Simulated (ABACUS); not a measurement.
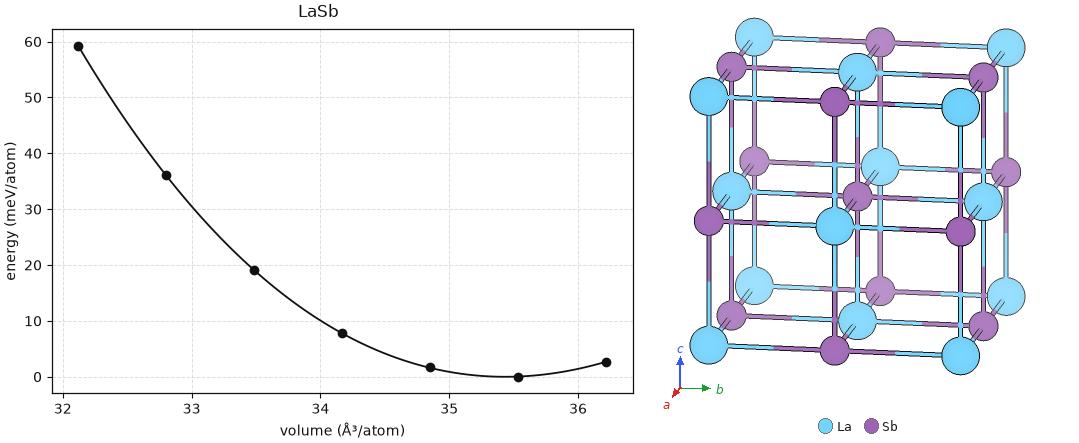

Plotted: energy against volume for LaSb, space group Fm-3m (No. 225). The conventional cell is drawn beside the plot.

Starting cell:
```
La Sb
1.0
     0.00000    3.24500    3.24500
     3.24500    0.00000    3.24500
     3.24500    3.24500    0.00000
La Sb
1 1
Direct
  0.00000 0.00000 0.00000
  0.50000 0.50000 0.50000
```

Calculation (ABACUS 3.10.1): DFT in plane waves or numerical atomic orbitals with pseudopotentials, no spin polarisation; energies at scaled volumes of the given cell, shape and fractions fixed, counted from the fit's minimum, third-order Birch-Murnaghan fit. Level: PBE.

- k mesh: 7×7×7
- occupations: Fermi–Dirac
- smearing width: 0.05 eV
- potentials: PseudoDojo NC SR 0.4.1 PBE standard
- wave cutoff: 1510 eV
- density cutoff: 6041 eV
- program settings: basis DZP

This calculation gives: equilibrium volume 35.44 Å³/atom and bulk modulus 51.8 GPa.

Now Sb is replaced by S on all its sites, which gives LaS in the same structure. The second calculation uses k mesh 8×8×8. What happens?

The equilibrium volume falls from 35.44 to 25.73 Å³/atom (−27 %) and the bulk modulus rises from 51.8 to 79.5 GPa (+53 %).

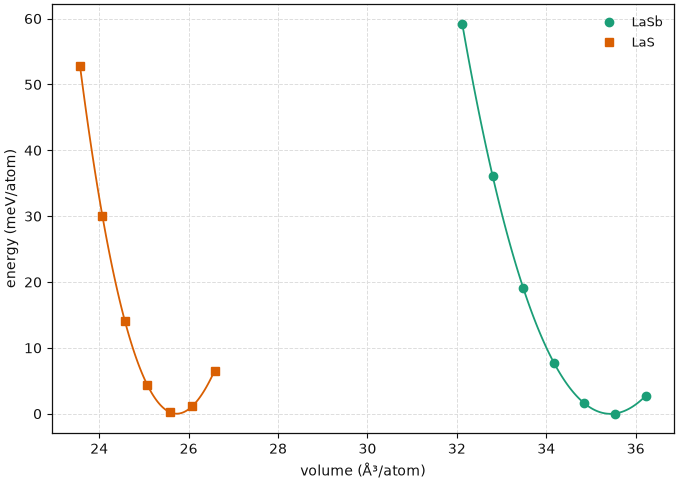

The two results together.

For both, limits of the calculation: home made orbitals.

V0 and the bulk modulus come from third-order Birch–Murnaghan fits.

Cost: 16 timed runs behind this (PBE equation of state; inputs of 2 atoms) took 5.6 to 60 s of wall time each (median 8.1 s), on 4 MPI ranks of AMD EPYC 9B14 (Zen 4) or Intel Xeon at 2.8 GHz (Skylake/Cascade Lake). Launch command: `OMP_NUM_THREADS=1 mpirun -np 4 abacus > log`. The hosts were shared, so the times are rough.
